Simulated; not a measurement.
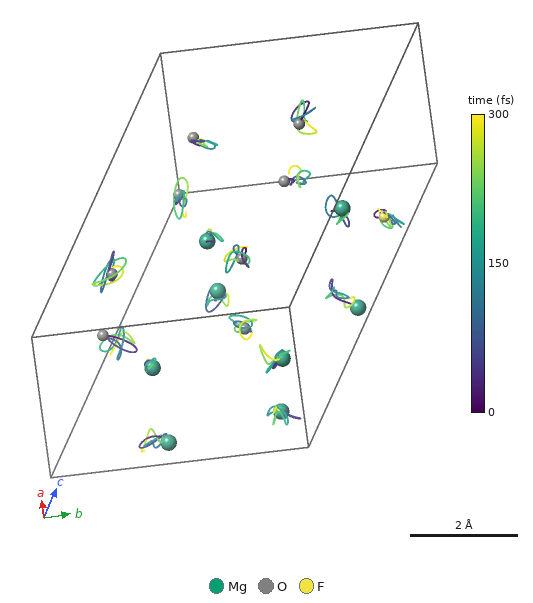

First-principles dynamics of MgO with an interstitial F (17 atoms in the cell), 300 fs long. It starts from the last geometry of an earlier run, with fresh velocities. Lines trace each atom's path, coloured by time; spheres stand at the starting positions. Seen from a free direction in the reduced simulation cell.

Computed with an electronic-structure code, DFT PBEsol, scalar-relativistic, plane waves, PAW. Set-up: plane-wave cutoff 420 eV; k-point mesh 2 × 2 × 2; Fermi-Dirac smearing 0.02 eV; spin collinear; low-accuracy preset; Nosé-Hoover thermostat (NVT); set temperature 2100 K; time step 1 fs; thermostat time 100.0 fs.

### How do the atoms move?

Root-mean-square distances from the starting positions over the second half, with the common drift of all atoms taken out: O 0.33 Å, Mg 0.33 Å, F 0.23 Å. That is small against the typical shortest distance between atoms in the first frame, about 1.9 Å: the atoms vibrate about their sites and the arrangement holds. The conserved quantity stays between −0.011 and 0.7 meV per atom of its start. A straight-line fit has a slope that amounts to +0.32 meV per atom over 300 fs (0.1 % of the mean kinetic energy), its mean offset in the second half is 0.1 %, and the ripple about the line is 0.2 % of the kinetic energy's fluctuation. With a drift under 2 % and a ripple under 7 %, the integration is accurate.

Limits of the set-up: the k-point mesh may be coarse for a cell with partly filled bands; the program's low-accuracy preset was used; the periodic images lie only 5.9 Å apart, so the values are limited by the cell's size.

Cost: 14 min on 2 threads of Intel(R) Xeon(R) 6975P-C (Granite Rapids), on a shared host, peak memory 0.57 GiB.

PAW datasets: the set soft_1.
